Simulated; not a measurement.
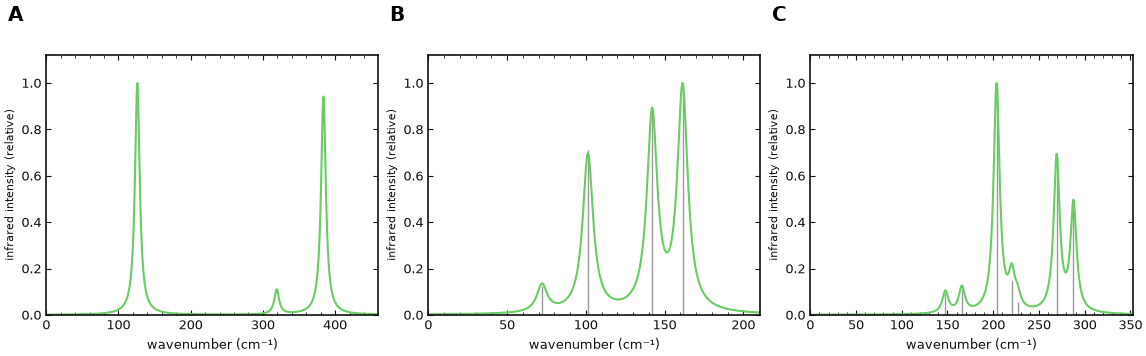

Each panel shows the infrared spectrum of the zone-centre phonons for one of these solids: As₂Ru, Pnnm (No. 58), 16.5 Å³/atom; BaLiF₃, Pm-3m (No. 221), 12.4 Å³/atom; K₃P, P6_3/mmc (No. 194), 34.2 Å³/atom.

Method: perturbation theory at the zone centre of a relaxed insulator, optical modes (intensities summed over a level), dielectric tensors and Born charges, a negative frequency is imaginary, spin-unpolarised plane waves. Level: PBEsol.

Q: Which panel belongs to which solid?

A: A is BaLiF₃ (strongest line at 126.2, highest clear line at 383.9 cm⁻¹); B is K₃P (strongest line at 161.4, highest clear line at 161.4 cm⁻¹); C is As₂Ru (strongest line at 203.7, highest clear line at 287.7 cm⁻¹).

For As₂Ru, limits of the calculation: response not fully shown to be converged on the k mesh.

For K₃P, limits of the calculation: response not fully shown to be converged on the k mesh.

Run times: 3 timed runs behind this (PBEsol phonon) took 29 s to 4.7 min of wall time each, on 2 threads of AMD EPYC 7R13 (Zen 3). The hosts were shared, and the program was a development build.
